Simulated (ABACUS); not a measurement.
**Energy of YbAs along an even scaling of the cell**

System: YbAs (Fm-3m, 2 atoms in the cell).
Method: Kohn-Sham DFT of a periodic cell, PBE, PseudoDojo NC SR 0.4.1 PBE standard, lanthanides 3+ (f in core), spin-polarised (ABACUS 3.10.1).

The 7 runs differ only in the geometry, by an even scaling of the cell at fixed fractional positions. The structure derives from an entry of the Crystallography Open Database.

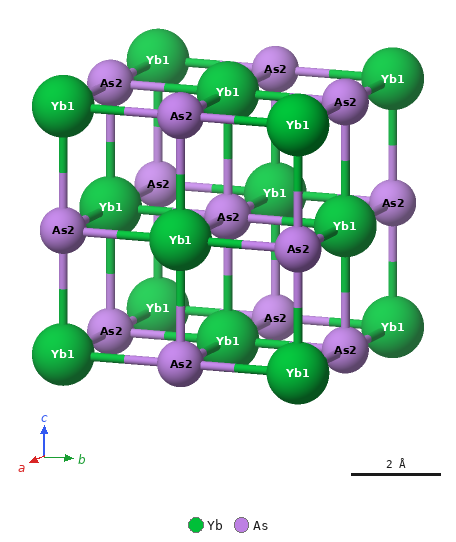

Figure 1. The structure of run 4 (ball-and-stick view of the cell 4 times as large as that of the calculation, set on its symmetry axes, seen slightly off an axis; atoms are numbered from 1 in the order of the input).

**Input of run 4**
```
INPUT_PARAMETERS
suffix              YbAs
calculation         scf
basis_type          pw
pseudo_dir          ./
symmetry            1
dft_functional      pbe
ecutwfc             84
pseudo_rcut         10
nspin               2
nbands              17
ks_solver           dav
smearing_method     fd
smearing_sigma      0.00367493
scf_thr             1e-08
scf_nmax            100
mixing_type         broyden
mixing_beta         0.4
cal_force           1
cal_stress          1
kpar                4
```

**File STRU of run 4**
```
ATOMIC_SPECIES
Yb 173.0540 Yb.upf
As 74.9216 As.upf

LATTICE_CONSTANT
1.8897261246

LATTICE_VECTORS
0.0000000000 2.8490000000 2.8490000000
2.8490000000 0.0000000000 2.8490000000
2.8490000000 2.8490000000 0.0000000000

ATOMIC_POSITIONS
Direct

Yb
0.0
1
0.0000000000 0.0000000000 0.0000000000 1 1 1 mag 0

As
0.0
1
0.5000000000 0.5000000000 0.5000000000 1 1 1 mag 0
```

**File KPT of run 4**
```
K_POINTS
0
Gamma
8 8 8 0 0 0
```

Command:
```bash
OMP_NUM_THREADS=1 mpirun -np 4 abacus > log
```

Run 5 differs from it as follows:
```diff
-0.0000000000 2.8490000000 2.8490000000
-2.8490000000 0.0000000000 2.8490000000
-2.8490000000 2.8490000000 0.0000000000
+0.0000000000 2.8678680995 2.8678680995
+2.8678680995 0.0000000000 2.8678680995
+2.8678680995 2.8678680995 0.0000000000
```

**Results, with one run withheld**

| run | volume per atom (Å³) | free energy per atom, from the lowest run given (meV) | pressure (GPa) |
| --- | --- | --- | --- |
| 1 | 21.737 | 29.34 | 6.46 |
| 2 | 22.200 | 13.84 | 4.32 |
| 3 | 22.662 | 4.24 | 2.37 |
| 4 | 23.125 | 0.00 | 0.61 |
| 5 | 23.587 | ? | ? |
| 6 | 24.050 | 5.54 | −2.42 |
| 7 | 24.512 | 14.43 | −3.72 |

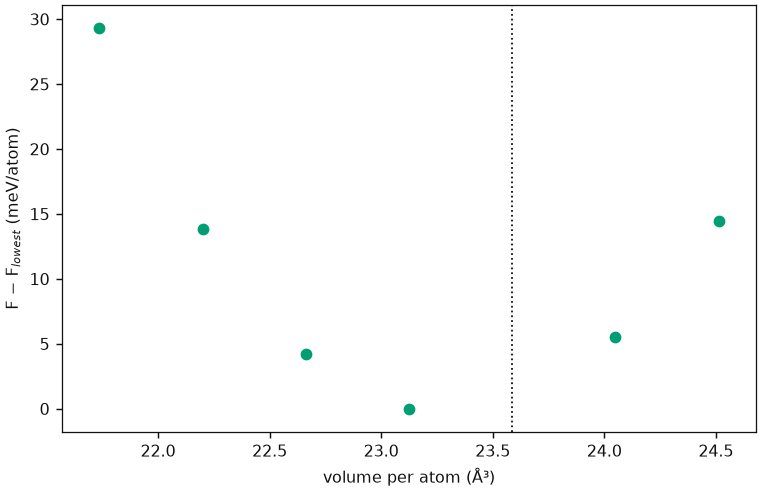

Figure 2. Free energy per atom of the runs given; the dotted line marks run 5.

What should run 5 give?

A cubic polynomial in V^(−2/3) (the Birch–Murnaghan form), fitted to the 6 runs given, misses them by at most 0.01 meV per atom. With x = V^(−2/3) − 0.12360 Å⁻², it reads F = 0.56526 + 1771 x + 8.8344e+05 x² + 1.6685e+05 x³ (meV per atom). At run 5 it gives 0.58 meV per atom, and the run itself gives 0.59. The slope of the fit gives a pressure −dF/dV of −0.98 GPa there, and the run prints −0.98 GPa. The fit has its minimum at 23.296 Å³ per atom, where V d²F/dV² gives 81.1 GPa: the bulk modulus at this level, since symmetry fixes the shape and the positions.

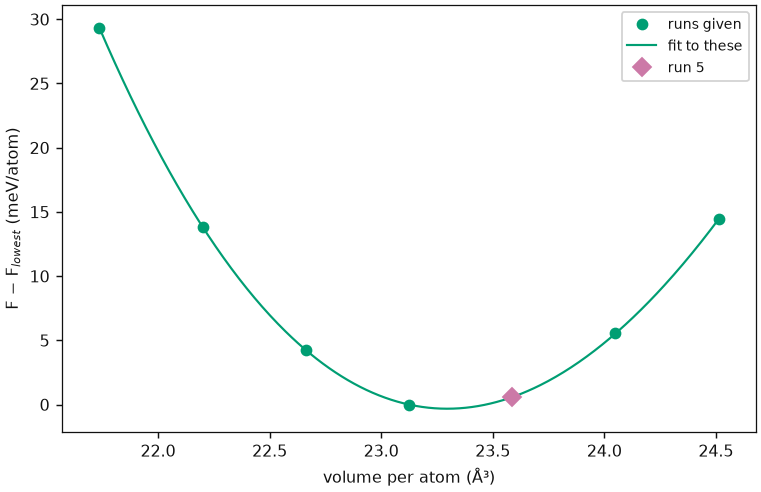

Figure 3. The fit and the withheld run.

**Some lines of the output (run 5)**
```
[...]
 E_Fermi        0.8002615147         10.8881164904
 E_Fermi        0.7992570418         10.8744499346
 E_Fermi        0.8018339998         10.9095112468
 E_Fermi        0.8014907107         10.9048405599
 E_Fermi        0.8019134435         10.9105921342
 E_Fermi        0.8022445957         10.9150976909
 E_Fermi        0.8021308103         10.9135495618
 E_Fermi        0.8021048985         10.9131970136
 E_KS(sigma->0) -305.5257487964      -4156.8910693481
 E_Fermi        0.8021089304         10.9132518695
 final etot is -4156.8923413 eV
 EFERMI = 10.91325187 eV
 TOTAL-PRESSURE: -9.838591 KBAR
 !FINAL_ETOT_IS -4156.8923412596323033 eV
```

Notes: Points of doubt noted for this run: f electrons in core.

Timing: 7 timed runs behind this (PBE equation of state; inputs of 2 atoms) took 16 to 17 s of wall time each (median 17 s), on 4 MPI ranks of Intel Xeon 6975P-C (Granite Rapids). The hosts were shared with other jobs.
